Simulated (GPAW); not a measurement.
# CoMoP2 (P6_3/mmc) in GPAW: band structure with PBEsol

Aim: the band structure of CoMoP2 with PBEsol.

All numbers are computed with GPAW 26.7.0; they aren't measurements. Logs are shortened: lines on timing, memory, paths and dates and some standing lists are left out, and cuts for length are marked. The log counts tension as positive stress, the text compression.

### 1 The structure

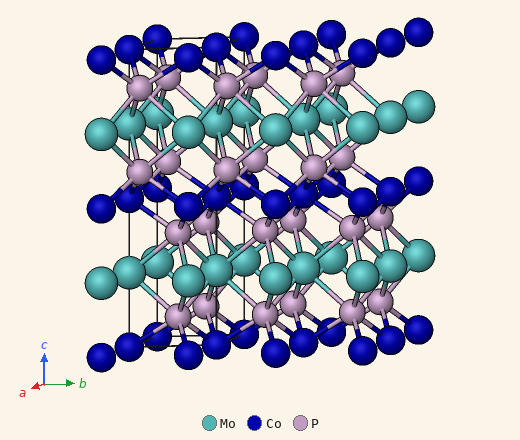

The structure, seen slightly off an axis (molybdenum teal, cobalt blue, phosphorus pink).

The cell comes from a database or a generator and needn't be the stable form of this composition.

### 2 Band structure, PBEsol, collinear spin, ferromagnetic start

File run.py:

```python
from ase import Atoms
from ase.dft.bandgap import bandgap
from ase.io import write
from ase.units import GPa
from gpaw import GPAW, PW, setup_paths

setup_paths.insert(0, '.')

atoms = Atoms(['Mo', 'Mo', 'Co', 'Co', 'P', 'P', 'P', 'P'],
              cell=[[3.2941430499, 0.0, 0.0],
                    [-1.647071525, 2.8528115649, 0.0],
                    [0.0, 0.0, 11.10635471]],
              scaled_positions=[[0.0, 0.0, 0.75],
                                [0.0, 0.0, 0.25],
                                [0.0, 0.0, 0.5],
                                [0.0, 0.0, 0.0],
                                [0.3333333333, 0.6666666667, 0.39119286],
                                [0.6666666667, 0.3333333333, 0.60880714],
                                [0.6666666667, 0.3333333333, 0.89119286],
                                [0.3333333333, 0.6666666667, 0.10880714]],
              pbc=True)
atoms.set_initial_magnetic_moments([1.0, 1.0, 2.0, 2.0, 0.0, 0.0, 0.0, 0.0])

calc = GPAW(mode=PW(600),
            xc='PBEsol',
            kpts={'size': (6, 6, 2), 'gamma': True},
            occupations={'name': 'fermi-dirac', 'width': 0.05},
            nbands=60,
            convergence={'density': 1e-05, 'energy': 1e-05},
            maxiter=150,
            txt='gpaw.txt')
atoms.calc = calc
energy = atoms.get_potential_energy()
forces = atoms.get_forces()
stress = atoms.get_stress()
calc.write('gs.gpw')
write('result.traj', atoms)
print(f'Energy: {energy:.6f} eV')
print('Forces (eV/A):')
print(forces.round(4))
print('Stress (GPa):', (stress / GPa).round(3))
print('Moments:', calc.get_magnetic_moments().round(3))
print('Fermi level:', round(calc.get_fermi_level(), 4), 'eV')
print(f'Gap: {bandgap(calc)[0]:.4f} eV, direct: {bandgap(calc, direct=True)[0]:.4f} eV')

path = atoms.cell.bandpath('GMKGALHA,LM,KH', npoints=80, eps=1e-4)
bs_calc = calc.fixed_density(kpts=path, symmetry='off', nbands=86,
                             convergence={'bands': 'CBM+6.0', 'eigenstates': 1e-6}, txt='bands.txt')
bs = bs_calc.band_structure()
bs.write('bs.json')
print(f'Gap on the path: {bandgap(bs_calc)[0]:.4f} eV')
```

Potentials or basis: PAW data sets generated in the run's folder for this functional, pw.

Run with:

```sh
$ gpaw-setup -f PBEsol Co Mo P
$ OMP_NUM_THREADS=1 python run.py
```

gpaw.txt:

```text
__  _  _
 | _ |_)|_||  |
 |__||  | ||/\| - 26.7.0

Input parameters:
  mode=PW(ecut=600.0),
  convergence={'density': 1e-05, 'energy': 1e-05},
  kpts=MonkhorstPack(size=(6, 6, 2), gamma=True),
  maxiter=150,
  nbands=60,
  occupations=Occupations(name='fermi-dirac', width=0.05),
  xc=XC(name='PBEsol')

Diagonalizing LCAO Hamiltonian
Converting LCAO to pw mode

            P

       Mo
            P

       Co
         P

       MoP

       Co

Atoms  # Å, Bohr magnetons
|   | symbol |         x |        y |        z |    initial magnetic moments |
|---|--------|-----------|----------|----------|-----------------------------|
| 0 |     Mo |  0.000000 | 0.000000 | 8.329766 | ( 0.0000,  0.0000,  1.0000) |
| 1 |     Mo |  0.000000 | 0.000000 | 2.776589 | ( 0.0000,  0.0000,  1.0000) |
| 2 |     Co |  0.000000 | 0.000000 | 5.553177 | ( 0.0000,  0.0000,  2.0000) |
| 3 |     Co |  0.000000 | 0.000000 | 0.000000 | ( 0.0000,  0.0000,  2.0000) |
| 4 |      P | -0.000000 | 1.901874 | 4.344727 | ( 0.0000,  0.0000,  0.0000) |
| 5 |      P |  1.647072 | 0.950937 | 6.761628 | ( 0.0000,  0.0000,  0.0000) |
| 6 |      P |  1.647072 | 0.950937 | 9.897904 | ( 0.0000,  0.0000,  0.0000) |
| 7 |      P | -0.000000 | 1.901874 | 1.208451 | ( 0.0000,  0.0000,  0.0000) |

Unit cell  # Å
| periodic |         x |        y |         z |   lengths |     angles |
|----------|-----------|----------|-----------|-----------|------------|
|      yes |  3.294143 | 0.000000 |  0.000000 |  3.294143 |  90.000000 |
|      yes | -1.647072 | 2.852812 |  0.000000 |  3.294143 |  90.000000 |
|      yes |  0.000000 | 0.000000 | 11.106355 | 11.106355 | 120.000000 |

Number of symmetries: 12
Symmetry operations  # r_c * U_cc + t_c -> r_c
|    | kind |            matrix            |
|----|------|------------------------------|
|  0 |  σ   |  1, 1, 0,  0,-1, 0,  0, 0, 1 |
|  1 |  S6  |  1, 1, 0, -1, 0, 0,  0, 0,-1 |
|  2 |  E   |  1, 0, 0,  0, 1, 0,  0, 0, 1 |
|  3 |  C2  |  1, 0, 0, -1,-1, 0,  0, 0,-1 |
|  4 |  C2  |  0, 1, 0,  1, 0, 0,  0, 0,-1 |
|  5 |  C3  |  0, 1, 0, -1,-1, 0,  0, 0, 1 |
|  6 |  S6  |  0,-1, 0,  1, 1, 0,  0, 0,-1 |
|  7 |  σ   |  0,-1, 0, -1, 0, 0,  0, 0, 1 |
|  8 |  σ   | -1, 0, 0,  1, 1, 0,  0, 0, 1 |
|  9 |  i   | -1, 0, 0,  0,-1, 0,  0, 0,-1 |
| 10 |  C3  | -1,-1, 0,  1, 0, 0,  0, 0, 1 |
| 11 |  C2  | -1,-1, 0,  0, 1, 0,  0, 0,-1 |

BZ-sampling:
  Number of BZ points: 72
  Number of IBZ points: 14

  Monkhorst-Pack size: [6, 6, 2]
  Monkhorst-Pack shift: [0.08333333333333333, 0.08333333333333333, 0.25]

K-points  # in reciprocal-cell coordinates
|     |                                coordinates |     weight |
|-----|--------------------------------------------|------------|
|   0 | (  0.00000000,   0.00000000,   0.00000000) | 0.01388889 |
|   1 | (  0.00000000,   0.00000000,   0.50000000) | 0.01388889 |
|   2 | (  0.16666667,   0.00000000,   0.00000000) | 0.08333333 |
|   3 | (  0.16666667,   0.00000000,   0.50000000) | 0.08333333 |
|   4 | (  0.33333333,  -0.16666667,   0.00000000) | 0.08333333 |
|   5 | (  0.33333333,  -0.16666667,   0.50000000) | 0.08333333 |
|   6 | (  0.33333333,   0.00000000,   0.00000000) | 0.08333333 |
|   7 | (  0.33333333,   0.00000000,   0.50000000) | 0.08333333 |
|   8 | (  0.33333333,   0.33333333,   0.00000000) | 0.02777778 |
|   9 | (  0.33333333,   0.33333333,   0.50000000) | 0.02777778 |
| ... |                                            |            |
|  13 | (  0.50000000,   0.50000000,   0.50000000) | 0.04166667 |

Plane wave coefficients: 3537
Cutoff: 600.0 eV

Spin-components: 2 (collinear spins)
Bands:           60
Projectors:      44
Spin-degeneracy: 1
Datatype:        complex128

Parallelization:
  kpt:    1
  domain: 1
  band:   1

Density:
  Valence electrons: 66.0
  Components: 2
  Grid points: [20 20 63]
  Charge: 0.0  # |e|

Potential:
  Grid points: [20 20 63]

species:
  Mo:
    name:    Molybdenum
    Z:       42.0
    valence: 14
    core:    28
    charge:  0.0  # [|e|]
    compensation charges:
      type: gauss
      rc: 0.38  # [Å]
      lmax: 2
    cutoffs:
      filter: 2.16  # [Å]
      core: 1.42  # [Å]
    projectors
    | kind |    occ | energy [eV] | rcut [Å] |
    |------|--------|-------------|----------|
    |   4s |  2.000 |     -64.262 |    1.238 |
    |   5s |  1.000 |      -4.116 |    1.238 |
    |   4p |  6.000 |     -38.461 |    1.296 |
    |   5p |  0.000 |      -1.012 |    1.296 |
    |   4d |  5.000 |      -3.770 |    1.296 |
    |    d |        |      23.442 |    1.296 |

    Using partial waves for Mo as LCAO basis

  Co:
    name:    Cobalt
    Z:       27.0
    valence: 9
    core:    18
    charge:  0.0  # [|e|]
    compensation charges:
      type: gauss
      rc: 0.32  # [Å]
      lmax: 2
    cutoffs:
      filter: 1.87  # [Å]
      core: 2.55  # [Å]
    projectors
    | kind |    occ | energy [eV] | rcut [Å] |
    |------|--------|-------------|----------|
    |   4s |  2.000 |      -5.488 |    1.005 |
    |   4p |  0.000 |      -1.248 |    1.058 |
    |   3d |  7.000 |      -8.230 |    1.005 |
    |    s |        |      21.723 |    1.005 |
    |    p |        |      25.963 |    1.058 |
    |    d |        |      18.981 |    1.005 |

    Using partial waves for Co as LCAO basis

  P:
    name:    Phosphorus
    Z:       15.0
    valence: 5
    core:    10
    charge:  0.0  # [|e|]
    compensation charges:
      type: gauss
      rc: 0.30  # [Å]
      lmax: 2
    cutoffs:
      filter: 1.69  # [Å]
      core: 1.81  # [Å]
    projectors
    | kind |    occ | energy [eV] | rcut [Å] |
    |------|--------|-------------|----------|
    |   3s |  2.000 |     -13.916 |    0.953 |
    |   3p |  3.000 |      -5.479 |    0.953 |
    |    s |        |      13.296 |    0.953 |
    |    p |        |      21.732 |    0.953 |
    |    d |        |       0.000 |    0.953 |

    Using partial waves for P as LCAO basis

Reference energy: -333034.710423  # eV

eigensolver:
  PPCG
  Converge bands: occupied
  niter=2

density mixing:
  MSR1-Mixer
  Pratt-step length: 0.05
  Maximum mixing coefficient: 0.75
  Old densities: 10
  SVD Regularization: 0.005
  Good broyden scale: 1.0
  Trust region scale: 1.0
  Backstep threshold: 4.0
  History deletion threshold: 6.0
  Fourier metric: weight=20.0, sigma=0.015

occupation numbers:
  Fermi-Dirac:
    width: 0.0500  # eV

poisson solver:
  ecut: 4800.0  # eV

xc functional:
  name: PBEsol with 2 nearest neighbor stencil

convergence criteria:
- Maximum integral of absolute [dens]ity change: 1e-05 electrons / valence electron
- Maximum [total energy] change in last 3 cyles: 1e-05 eV / valence electron
- Maximum integral of absolute [eigenst]ate change: 4e-08 eV^2 / valence electron
maximum number of iterations: 150

SCF iterations
|iter     | |      energy | eigst |  dens |  magmom |
|---------|-|-------------|-------|-------|---------|
|iter:   1| |  -70.046109 | +0.66 |       |  +5.9811|
|iter:   2| |  -70.140461 | -0.89 | -0.84 |  +5.7511|
|iter:   3| |  -70.229734 | -2.38 | -0.94 |  +5.1026|
|iter:   4| |  -70.474740 | -2.01 | -0.99 |  +3.4001|
|iter:   5| |  -70.808554 | -2.35 | -1.26 |  +1.3264|
|iter:   6| |  -72.033016 | -2.23 | -1.72 |  +0.4242|
|iter:   7| |  -71.017942 | -2.22 | -1.31 |  +0.3976|
|iter:   8| |  -70.913119 | -2.84 | -1.66 |  +0.0809|
|iter:   9| |  -70.889816 | -3.41 | -1.88 |  +0.0592|
|iter:  10| |  -70.899561 | -3.31 | -2.22 |  +0.0144|
|iter:  11| |  -70.888697 | -3.65 | -2.24 |  -0.0264|
|iter:  12| |  -70.888898 | -4.87 | -2.79 |  -0.0179|
|iter:  13| |  -70.888866c| -5.65 | -3.02 |  -0.0138|
|iter:  14| |  -70.888889c| -6.16 | -3.41 |  -0.0020|
|iter:  15| |  -70.888891c| -7.10 | -3.90 |  +0.0001|
|iter:  16| |  -70.888891c| -7.64c| -4.29 |  +0.0003|
|iter:  17| |  -70.888890c| -7.89c| -4.68 |  +0.0000|
|iter:  18| |  -70.888891c| -7.61c| -4.84 |  +0.0002|
|iter:  19| |  -70.888891c| -8.60c| -5.28c|  +0.0001|

Converged in 19 steps
Energy contributions relative to reference atoms: (reference = -333034.710423)

Energy contributions:
  Kinetic:          20.860401
  Coulomb:         -21.218556
  Zero:             -0.764590
  External:          0.000000
  Xc:              -69.745152
  Entropy:          -0.041986
  Spinorbit:         0.000000
  ----------------------------
  Free energy:     -70.909884
  Extrapolated:    -70.888891

dipole moment: (-21.190982, -36.703858, -29.940787)  # |e|*Ang

Total magnetic moment: (0.000000, 0.000000, 0.000061)

Local magnetic moments
|        x |        y |         z |
|----------|----------|-----------|
| 0.000000 | 0.000000 |  0.000012 |  # Mo   0
| 0.000000 | 0.000000 |  0.000012 |  # Mo   1
| 0.000000 | 0.000000 |  0.000032 |  # Co   2
| 0.000000 | 0.000000 | -0.000030 |  # Co   3
| 0.000000 | 0.000000 | -0.000003 |  # P    4
| 0.000000 | 0.000000 | -0.000003 |  # P    5
| 0.000000 | 0.000000 | -0.000001 |  # P    6
| 0.000000 | 0.000000 | -0.000001 |  # P    7

Fermi level: 11.658
Eigenvalues  # (at kpt = [0.000, 0.000, 0.000])
| band index |      eig [eV] | occ [0-1] |      eig [eV] | occ [0-1] |
|------------|---------------|-----------|---------------|-----------|
|          0 |       -49.442 |     1.000 |       -49.442 |     1.000 |
|        ... |               |           |               |           |
|         25 |         9.659 |     1.000 |         9.659 |     1.000 |
|         26 |         9.753 |     1.000 |         9.753 |     1.000 |
|         27 |         9.753 |     1.000 |         9.753 |     1.000 |
|         28 |         9.820 |     1.000 |         9.820 |     1.000 |
|         29 |         9.820 |     1.000 |         9.820 |     1.000 |
|         30 |        11.092 |     1.000 |        11.092 |     1.000 |
[... 8 lines left out ...]
|         39 |        14.566 |     0.000 |        14.566 |     0.000 |
|         40 |        15.442 |     0.000 |        15.442 |     0.000 |
|        ... |               |           |               |           |
|         59 |        24.904 |     0.000 |        24.904 |     0.000 |

No gap
No difference between direct/indirect transitions

Forces  # eV/Ang
|        x |        y |        z |
|----------|----------|----------|
| -0.00000 | -0.00000 | -0.00006 |  # Mo   0
|  0.00000 |  0.00000 |  0.00006 |  # Mo   1
| -0.00000 |  0.00000 |  0.00000 |  # Co   2
|  0.00000 |  0.00000 |  0.00000 |  # Co   3
|  0.00000 | -0.00000 |  0.01780 |  # P    4
| -0.00000 | -0.00000 | -0.01780 |  # P    5
| -0.00000 | -0.00000 |  0.01778 |  # P    6
|  0.00000 | -0.00000 | -0.01778 |  # P    7

Stress tensor  # eV/Ang^3
|        x |         y |         z |
|----------|-----------|-----------|
| 0.018347 |  0.000000 |  0.000000 |
| 0.000000 |  0.018347 | -0.000000 |
| 0.000000 | -0.000000 |  0.025123 |

# Writing to gs.gpw (mode='')
```

Run time: 13 min. Hardware: 1 thread of Arm Neoverse V2, shared host; peak memory 1.2 GiB.

What came out:

- Free energy: -70.9099 eV
- Pressure: -3.3 GPa
- Largest force: 0.018 eV/Å
- Band gap along the path: none (metal or under the smearing width)
- Net moment: 0.00 μB per cell

Forces on the atoms (eV/Å):
```
Mo   0.000  0.000  0.000
Mo   0.000  0.000  0.000
Co   0.000  0.000  0.000
Co   0.000  0.000  0.000
P    0.000  0.000  0.018
P    0.000  0.000 -0.018
P    0.000  0.000  0.018
P    0.000  0.000 -0.018
```

Levels at the corners of the path, in eV from the Fermi level:
Spin up:
```
point  band 31  band 32  band 33  band 34  band 35  band 36
    Γ    -0.57    -0.24    -0.24     0.98     1.31     1.35
    M    -1.08    -1.07    -0.66     0.84     1.29     1.82
    K    -1.00    -1.00    -0.37    -0.37     0.87     1.09
    Γ    -0.57    -0.24    -0.24     0.98     1.31     1.35
    A    -0.93    -0.93     0.14     0.14     1.35     1.35
    L    -1.08    -1.08     0.16     0.16     1.38     1.38
    H    -0.67    -0.67    -0.60    -0.60     0.98     0.98
    A    -0.93    -0.93     0.14     0.14     1.35     1.35
    L    -1.08    -1.08     0.16     0.16     1.38     1.38
    M    -1.08    -1.07    -0.66     0.84     1.29     1.82
    K    -1.00    -1.00    -0.37    -0.37     0.87     1.09
    H    -0.67    -0.67    -0.60    -0.60     0.98     0.98
```
Spin down:
| point | band 30 | band 31 | band 32 | band 33 | band 34 | band 35 | band 36 | band 37 |
| --- | --- | --- | --- | --- | --- | --- | --- | --- |
| Γ | -1.84 | -0.57 | -0.24 | -0.24 | 0.98 | 1.31 | 1.35 | 2.58 |
| M | -1.25 | -1.08 | -1.07 | -0.66 | 0.84 | 1.29 | 1.82 | 2.00 |
| K | -1.29 | -1.00 | -1.00 | -0.37 | -0.37 | 0.87 | 1.09 | 1.28 |
| Γ | -1.84 | -0.57 | -0.24 | -0.24 | 0.98 | 1.31 | 1.35 | 2.58 |
| A | -0.93 | -0.93 | -0.93 | 0.14 | 0.14 | 1.35 | 1.35 | 2.90 |
| L | -1.26 | -1.08 | -1.08 | 0.16 | 0.16 | 1.38 | 1.38 | 1.77 |
| H | -1.44 | -0.67 | -0.67 | -0.60 | -0.60 | 0.98 | 0.98 | 1.40 |
| A | -0.93 | -0.93 | -0.93 | 0.14 | 0.14 | 1.35 | 1.35 | 2.90 |
| L | -1.26 | -1.08 | -1.08 | 0.16 | 0.16 | 1.38 | 1.38 | 1.77 |
| M | -1.25 | -1.08 | -1.07 | -0.66 | 0.84 | 1.29 | 1.82 | 2.00 |
| K | -1.29 | -1.00 | -1.00 | -0.37 | -0.37 | 0.87 | 1.09 | 1.28 |
| H | -1.44 | -0.67 | -0.67 | -0.60 | -0.60 | 0.98 | 0.98 | 1.40 |

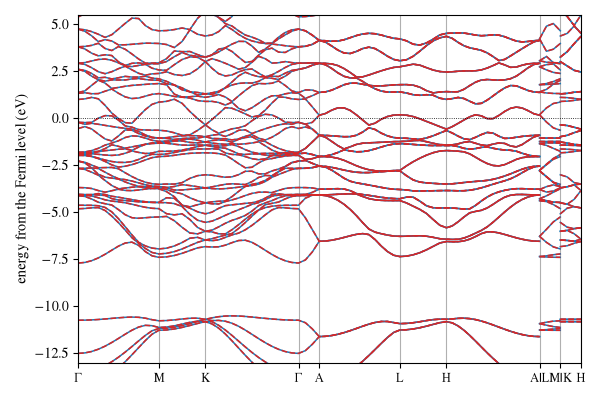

Bands along the path; spin up solid blue, spin down dashed red. Deeper bands lie below the picture.

Caveat: the k mesh is coarse (spacing up to 0.37 Å⁻¹), so the values aren't converged; the starting moments collapsed, and a magnetic state may lie lower.

### 3 The reference run

An earlier run on the cell as given: functional PBEsol; potentials or basis PAW data sets generated in the run's folder for this functional; cutoff 600 eV; basis pw; k mesh 9 × 9 × 3; occupations fermi-dirac, width 0.05 eV; collinear spin, ferromagnetic start; starting moments [1.0, 1.0, 2.0, 2.0, 0.0, 0.0, 0.0, 0.0] μB.

- Pressure: -3.3 GPa
- Largest force: 0.033 eV/Å
- Band gap on the k mesh: none (metal or under the smearing width)
- Net moment: 0.00 μB per cell
